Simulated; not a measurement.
# Fe13Co3 (charge +0.5): single-point calculation (part 2 of 2)

Fe13Co3 (P4/mmm, 16 atoms in the cell, total charge +0.5); DFT r2SCAN, scalar-relativistic, plane waves, PAW, spin-polarised; cutoff 500 eV, 6×6×6 k-mesh, Gaussian smearing of 0.05 eV, collinear spins. The structure derives from a Materials Project entry.

Geometry of the input (Å; fractional positions):
```
5.6927  0.0000  0.0000
0.0000  5.6927  0.0000
0.0000  0.0000  5.6911
Fe 0.5000  0.0000  0.5000
Fe 0.7483  0.2517  0.7523
Fe 0.2517  0.7483  0.2477
Fe 0.2517  0.7483  0.7523
Fe 0.2517  0.2517  0.7523
Fe 0.0000  0.0000  0.5000
Fe 0.7483  0.2517  0.2477
Fe 0.7483  0.7483  0.7523
Fe 0.7483  0.7483  0.2477
Fe 0.0000  0.5000  0.5000
Fe 0.5000  0.0000  0.0000
Fe 0.2517  0.2517  0.2477
Fe 0.0000  0.5000  0.0000
Co 0.0000  0.0000  0.0000
Co 0.5000  0.5000  0.5000
Co 0.5000  0.5000  0.0000
```

### Output, continued
```
  k-point 0 ↑: bands = ["-82.2233", "-82.1245", "-82.1168", "-74.2919", "-74.2792", "-74.2792", "-74.2791", "-74.2744", "-74.2743", "-74.2743", "-74.2697", "-74.0885", "-74.0422", "-74.0384", "-73.8279", "-73.8256", "-44.0232", "-44.0232", "-43.9984", "-43.9592", "-43.9145", "-43.9117", "-43.9117", "-43.9070", "-43.9070", "-39.0765", "-39.0686", "-39.0655", "-39.0655", "-39.0509", "-39.0509", "-39.0334", "-39.0334", "-39.0307", "-39.0154", "-38.9996", "-38.9866", "-38.9733", "-38.9651", "-38.9651",
      "-38.9643", "-38.9313", "-38.9253", "-38.9253", "-38.9172", "-38.8877", "-38.8877", "-38.8671", "-38.8621", "-38.7459", "-38.7459", "-38.7401", "-38.7188", "-38.7047", "-38.7047", "-38.6838", "-38.6838", "-38.6724", "-38.5071", "-38.5071", "-38.4934", "-38.4875", "-38.4875", "-38.4673", "9.2957", "12.4362", "12.4628", "12.5151", "12.5447", "12.5615", "12.5656", "12.5663", "12.5663", "12.9681", "12.9692", "12.9692", "12.9796", "13.0360", "13.0681", "13.8356",
      "13.8743", "13.8743", "13.8773", "13.8773", "13.9171", "14.0222", "14.0222", "14.0252", "14.2128", "14.2128", "14.2145", "14.2215", "14.2231", "14.2231", "14.2351", "14.2953", "14.4043", "14.8752", "14.8846", "14.8846", "15.1936", "15.2402", "15.2402", "15.2622", "15.2622", "15.3110", "15.3233", "15.3938", "15.3938", "15.4496", "15.4496", "15.5294", "15.7851", "15.8116", "15.8726", "15.9115", "15.9303", "15.9679", "15.9889", "16.0493",
      "16.0518", "16.0518", "16.1417", "16.1576", "16.1576", "16.1642", "16.1670", "16.1670", "16.1859", "16.1968", "16.1996", "16.2276", "16.2645", "16.2952", "16.3001", "16.4180", "17.1232", "17.1232", "17.1732", "17.3142", "17.4414", "17.4512", "17.4512", "17.5148", "17.5148", "17.5171", "17.5171", "17.5188", "17.5190", "17.5596", "17.5953", "18.4166", "18.4758", "18.4758", "18.5174", "18.5174", "18.5780", "24.6906", "24.8919", "24.9546",
      "24.9561", "24.9561", "25.0343", "26.4717", "26.4717", "26.4725", "26.4855", "26.4870", "26.4870", "27.9880", "27.9880", "27.9975", "28.4734", "28.7691", "33.6320", "33.6367", "34.8870", "35.0241", "35.0241", "35.0820", "35.1364"]
  k-point 1 ↑: bands = ["-82.2233", "-82.1245", "-82.1169", "-74.2912", "-74.2800", "-74.2789", "-74.2789", "-74.2747", "-74.2747", "-74.2741", "-74.2700", "-74.0885", "-74.0422", "-74.0384", "-73.8279", "-73.8256", "-44.0232", "-44.0232", "-43.9984", "-43.9570", "-43.9167", "-43.9115", "-43.9115", "-43.9072", "-43.9072", "-39.0788", "-39.0660", "-39.0640", "-39.0640", "-39.0461", "-39.0461", "-39.0331", "-39.0331", "-39.0251", "-39.0139", "-39.0003", "-38.9895", "-38.9705", "-38.9618", "-38.9616",
      "-38.9616", "-38.9384", "-38.9346", "-38.9346", "-38.9207", "-38.8945", "-38.8945", "-38.8668", "-38.8624", "-38.7443", "-38.7443", "-38.7400", "-38.7171", "-38.7024", "-38.7024", "-38.6803", "-38.6803", "-38.6708", "-38.5076", "-38.5076", "-38.4954", "-38.4885", "-38.4885", "-38.4675", "9.4426", "12.3125", "12.4926", "12.5440", "12.5634", "12.6010", "12.6107", "12.6107", "12.6325", "12.6618", "13.0054", "13.0054", "13.0127", "13.0832", "13.2786", "13.8097",
      "13.8583", "13.8583", "13.8926", "13.9070", "13.9290", "13.9290", "13.9394", "13.9394", "13.9786", "14.0932", "14.1773", "14.1952", "14.1952", "14.3814", "14.4298", "14.4298", "14.7082", "14.8840", "14.8840", "14.9118", "15.0496", "15.0496", "15.0753", "15.1187", "15.1187", "15.2330", "15.3385", "15.4004", "15.5033", "15.5033", "15.6535", "15.6535", "15.6570", "15.6978", "15.7819", "15.8783", "15.9168", "15.9168", "15.9397", "16.0756",
      "16.0756", "16.0902", "16.1313", "16.1634", "16.1699", "16.1789", "16.1924", "16.2017", "16.2242", "16.2250", "16.2687", "16.2891", "16.2900", "16.3102", "16.3102", "16.3289", "16.8098", "16.8098", "16.8266", "17.1283", "17.1283", "17.1318", "17.2611", "17.3967", "17.3967", "17.5103", "17.5354", "17.5774", "17.5774", "17.5895", "18.3312", "18.4243", "18.4243", "18.4920", "18.7878", "19.2166", "19.2166", "24.7980", "24.7980", "24.8854",
      "24.9831", "25.2123", "25.4438", "25.4438", "25.5270", "26.0945", "26.1268", "26.9348", "28.2188", "28.2188", "28.2864", "28.2864", "29.2412", "29.4973", "32.8582", "33.1331", "33.1331", "33.2204", "33.2923", "33.2923", "33.6782"]
  k-point 2 ↑: bands = ["-82.2233", "-82.1243", "-82.1170", "-74.2890", "-74.2821", "-74.2780", "-74.2780", "-74.2755", "-74.2755", "-74.2732", "-74.2709", "-74.0885", "-74.0421", "-74.0384", "-73.8279", "-73.8256", "-44.0232", "-44.0232", "-43.9983", "-43.9517", "-43.9221", "-43.9110", "-43.9110", "-43.9077", "-43.9077", "-39.0817", "-39.0623", "-39.0606", "-39.0606", "-39.0414", "-39.0414", "-39.0234", "-39.0234", "-39.0101", "-39.0101", "-39.0024", "-38.9937", "-38.9666", "-38.9585", "-38.9585",
      "-38.9562", "-38.9543", "-38.9504", "-38.9504", "-38.9300", "-38.9105", "-38.9105", "-38.8659", "-38.8633", "-38.7417", "-38.7417", "-38.7401", "-38.7135", "-38.6978", "-38.6978", "-38.6734", "-38.6734", "-38.6676", "-38.5086", "-38.5086", "-38.4995", "-38.4907", "-38.4907", "-38.4680", "9.8736", "11.4201", "12.6296", "12.6972", "12.7333", "12.7333", "12.7541", "12.7674", "12.8510", "12.9334", "12.9923", "13.0171", "13.0171", "13.0455", "13.2239", "13.3971",
      "13.5987", "13.7507", "13.8160", "13.8160", "13.8804", "13.8804", "14.0693", "14.1015", "14.1015", "14.1588", "14.2421", "14.3094", "14.3094", "14.5198", "14.6928", "14.7002", "14.7002", "14.8160", "14.8249", "14.8249", "14.8966", "14.8966", "14.9948", "14.9948", "15.0215", "15.1146", "15.1935", "15.3486", "15.3486", "15.4292", "15.5295", "15.6193", "15.6236", "15.6834", "15.6953", "15.6953", "15.8701", "15.8939", "15.9739", "15.9739",
      "16.0225", "16.0225", "16.0785", "16.0785", "16.0816", "16.1278", "16.1313", "16.1707", "16.1874", "16.1947", "16.2507", "16.2673", "16.2794", "16.4860", "16.5209", "16.6077", "16.6435", "16.6435", "16.6983", "16.8047", "16.8047", "17.0092", "17.1074", "17.2310", "17.2310", "17.3610", "17.7038", "17.7129", "17.7444", "17.7444", "18.1370", "18.2327", "18.2327", "18.2729", "20.4036", "20.4036", "20.5377", "23.2187", "23.2187", "24.8370",
      "24.9961", "25.0803", "25.5663", "25.6279", "26.4971", "26.7437", "26.7437", "26.8360", "29.0012", "29.0012", "30.1115", "30.1115", "30.4894", "30.7636", "30.7636", "30.8505", "30.8545", "31.0872", "31.6103", "31.6103", "33.8195"]
  k-point 39 ↓: bands = ["-78.9520", "-78.9050", "-78.9014", "-69.8350", "-69.8350", "-69.8346", "-69.8342", "-69.8342", "-69.8309", "-69.8302", "-69.8298", "-69.7234", "-69.7061", "-69.7061", "-69.6305", "-69.6305", "-40.7996", "-40.7996", "-40.7968", "-40.7699", "-40.7668", "-40.7595", "-40.7595", "-40.7528", "-40.7528", "-34.6535", "-34.6510", "-34.6456", "-34.6456", "-34.6446", "-34.6442", "-34.6415", "-34.6415", "-34.6376", "-34.6333", "-34.6293", "-34.6272", "-34.6222", "-34.6222", "-34.6186",
      "-34.5631", "-34.5617", "-34.5597", "-34.5597", "-34.5580", "-34.5580", "-34.5562", "-34.5559", "-34.5559", "-34.3834", "-34.3740", "-34.3740", "-34.3716", "-34.3662", "-34.3542", "-34.3542", "-34.3524", "-34.3467", "-34.3151", "-34.3149", "-34.2947", "-34.2947", "-34.2945", "-34.2925", "12.1551", "12.1823", "12.2007", "12.3746", "12.3746", "12.3911", "12.3911", "12.4091", "16.0082", "16.0467", "16.0775", "16.0775", "16.1184", "16.1184", "16.1208", "16.1221",
      "16.1367", "16.1535", "16.1766", "16.1993", "16.1993", "16.3006", "16.3006", "16.3503", "16.4664", "16.4722", "16.5148", "16.5148", "16.5586", "16.5586", "16.6473", "16.7017", "16.7017", "16.9720", "17.0306", "17.0742", "17.0742", "17.1297", "17.1318", "17.1387", "17.1580", "17.1810", "17.1810", "17.1850", "17.1996", "17.1996", "17.2076", "17.2271", "19.8446", "19.8635", "19.8643", "19.9269", "19.9269", "19.9335", "19.9441", "19.9482",
      "19.9482", "19.9496", "20.0049", "20.0049", "20.0243", "20.0450", "20.0451", "20.4696", "20.4776", "20.4776", "20.4921", "20.4966", "20.5632", "20.5642", "20.5642", "20.5720", "20.5912", "20.6134", "20.6150", "20.6150", "20.6651", "20.6651", "20.6737", "20.6737", "20.6838", "20.7105", "20.7105", "20.7398", "20.7398", "20.7526", "20.7980", "20.8266", "26.0483", "26.2239", "26.2239", "26.2303", "26.2411", "26.2464", "26.2464", "26.3108",
      "26.3688", "26.3808", "26.4139", "26.4892", "26.4892", "26.5203", "26.5203", "26.6108", "28.4055", "28.4434", "28.5134", "28.8117", "28.8117", "28.8886", "28.8886", "28.9261", "34.7250", "34.7250", "34.7546", "34.7825", "34.7825"]
--- Löwdin populations: 16 sites ---
  site symbol       q [e]    m [muB]
     0     Fe     15.7288     2.8222
     1     Fe     15.6964     2.8919
     2     Fe     15.6964     2.8919
     3     Fe     15.6964     2.8919
     4     Fe     15.6964     2.8919
     5     Fe     15.7176     2.8409
     6     Fe     15.6964     2.8919
     7     Fe     15.6964     2.8919
     8     Fe     15.6964     2.8919
     9     Fe     15.7288     2.8222
    10     Fe     15.7665     2.7367
    11     Fe     15.6964     2.8919
    12     Fe     15.7665     2.7367
    13     Co     16.6945     1.9097
    14     Co     16.7130     1.8811
    15     Co     16.7174     1.8751
  spilling = 0.015845 (of n_electrons = 258.500000)
--- Bader charges: 16 sites ---
  site symbol  charge [e]  shift [e]    m [muB]
     0     Fe      0.0317     0.0001     2.6639
     1     Fe      0.1319     0.0004     2.7589
     2     Fe      0.1319     0.0004     2.7589
     3     Fe      0.1318     0.0004     2.7589
     4     Fe      0.1319     0.0004     2.7589
     5     Fe      0.0329     0.0001     2.6837
     6     Fe      0.1318     0.0004     2.7589
     7     Fe      0.1319     0.0004     2.7589
     8     Fe      0.1319     0.0004     2.7589
     9     Fe      0.0317     0.0001     2.6639
    10     Fe      0.0193     0.0000     2.5830
    11     Fe      0.1318     0.0004     2.7589
    12     Fe      0.0193     0.0000     2.5830
    13     Co     -0.2307     0.0011     1.7360
    14     Co     -0.2293     0.0012     1.7145
    15     Co     -0.2298     0.0011     1.7127
  estimated error of the sums over rays = 5.8e-4 e
```

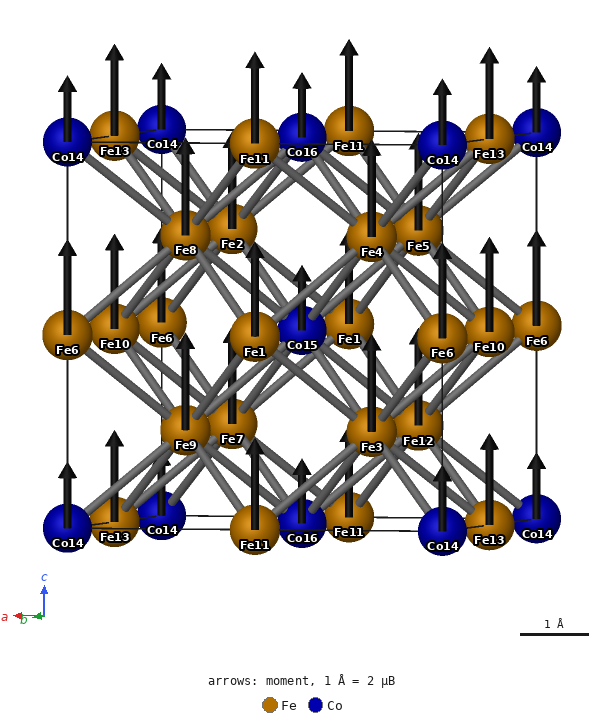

*Magnetic moments of the sites as black arrows (ball-and-stick view of the cell of the calculation, seen at an oblique angle; atoms are numbered from 1 in the order of the input); small moments hardly show. The run is collinear, so the axis drawn is arbitrary.*

Site moments: Fe2, Fe3, Fe4, Fe5, Fe7, Fe8 and 2 more (2.88 μB); Fe6 (2.83 μB); Fe1, Fe10 (2.81 μB); Fe11, Fe13 (2.72 μB); Co14 (1.97 μB); Co15, Co16 (1.93 μB). They are counted near the atoms and needn't add up to the moment of the cell.

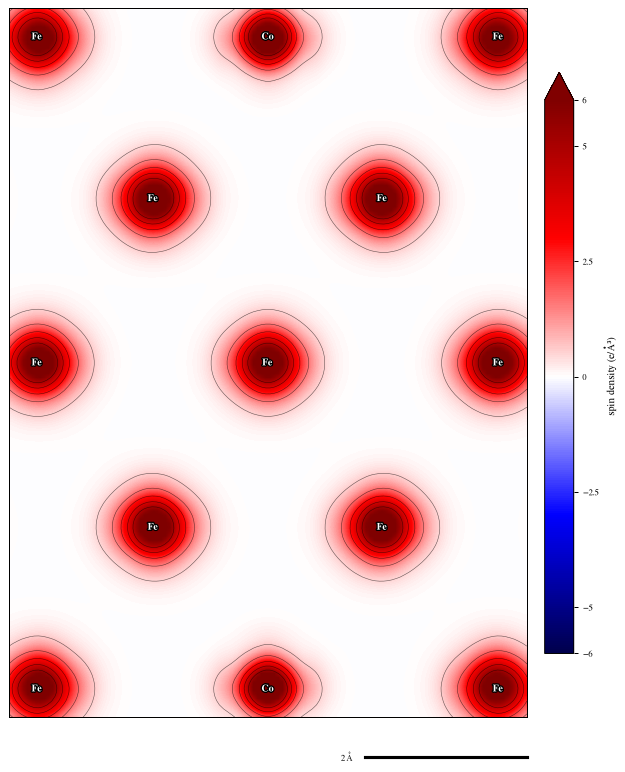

*Spin density (up minus down) on the (011) plane of the conventional cell.*

The cell of the calculation (16 atoms) carries 40.4 μB net. In a PAW calculation such maps are meaningful between the atoms, not at the nuclei.

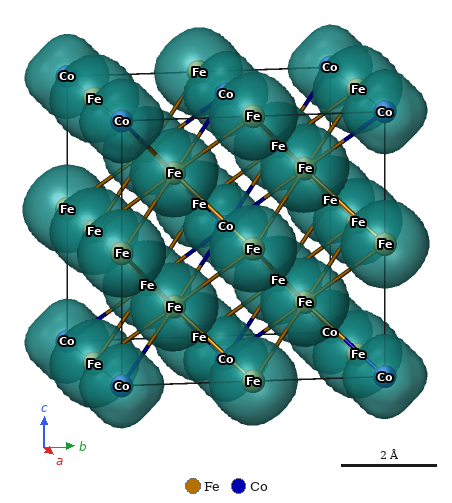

*Isosurface of the magnetisation density (up minus down) at +0.1 e/Å³ (teal), seen slightly off an axis. Sticks mark near contacts. The outline is the cell set on symmetry axes.*

The cell of the calculation (16 atoms) carries 40.4 μB net.

The run behind this (16 atoms in its input) took 5 min of wall time on 4 threads of Intel Xeon Platinum 8259CL (Skylake/Cascade Lake), with a peak memory of 3.3 GiB. Command: `dft run input.yaml --threads 4 --pin off --max-ram 8192MiB --backend cpu --events-out ev --progress --plain --runs-dir out`. The host was shared with other jobs. The program was a development build.
